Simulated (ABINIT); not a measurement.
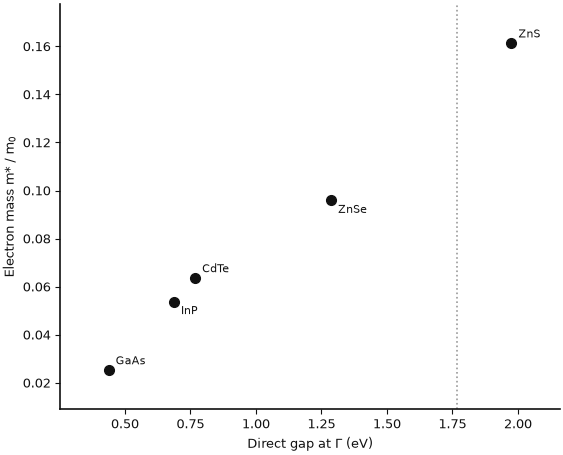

Electron mass at the conduction-band bottom at Γ (harmonic mean of the principal masses, from density-functional perturbation theory in ABINIT) against the direct gap on the same cell, functional and potentials, for zincblende compounds. No spin polarisation, no spin-orbit coupling; potentials: PseudoDojo NC SR LDA v0.4.1 standard, PseudoDojo NC SR PBE v0.4.1 standard and PseudoDojo NC SR PBEsol v0.4.1 standard.

```
compound  functional  a (Å)  gap at Γ (eV)   m*/m0
    GaAs      PBEsol  5.654          0.438  0.0254
     InP         PBE  5.869          0.687   0.054
    CdTe         PBE  6.482          0.768   0.064
    ZnSe         PBE  5.668          1.287   0.096
     ZnS      PBEsol  5.404          1.975   0.161
```

Question: GaN (LDA, a = 4.507 Å) has a gap of 1.769 eV (dotted line). Estimate its electron mass.

Answer: The two-band k·p rule m0/m* = 1 + Ep/Eg turns each pair into an energy Ep: GaAs 16.8, InP 12.1, CdTe 11.3, ZnSe 12.1 and ZnS 10.3 eV, with a median of 12.1 eV. Ep varies from compound to compound, so the gap fixes the mass only roughly. With the median, m*/m0 = 1/(1 + 12.1/1.769) = 0.128. The run gives 0.162 (Ep = 9.2 eV), so the estimate is 21 % low.

This Ep is only what the two-band rule gives at this level of theory; tabulated Kane energies are larger. An understated gap makes such a mass too light. Spin-orbit coupling is left out, which matters for Te, In, Se and As. InP, CdTe and ZnSe: the cell was built from a pattern and not relaxed, so its bond lengths can be off. The usual form of GaN is wurtzite.

Timing: 12 timed runs behind this (inputs of 2 atoms) took 16 s to 6 min of wall time each (median 54 s), on one thread of various AMD EPYC, Arm Neoverse and Intel Xeon processors. Among them: LDA single point, 16 s; PBEsol single point (2 runs), 44 to 51 s each; PBE single point (3 runs), 28 s to 2.8 min each. Launch command: `abinit run.abi > log 2>&1`. This isn't a like-for-like benchmark. The hosts were shared with other jobs, which can slow a run.
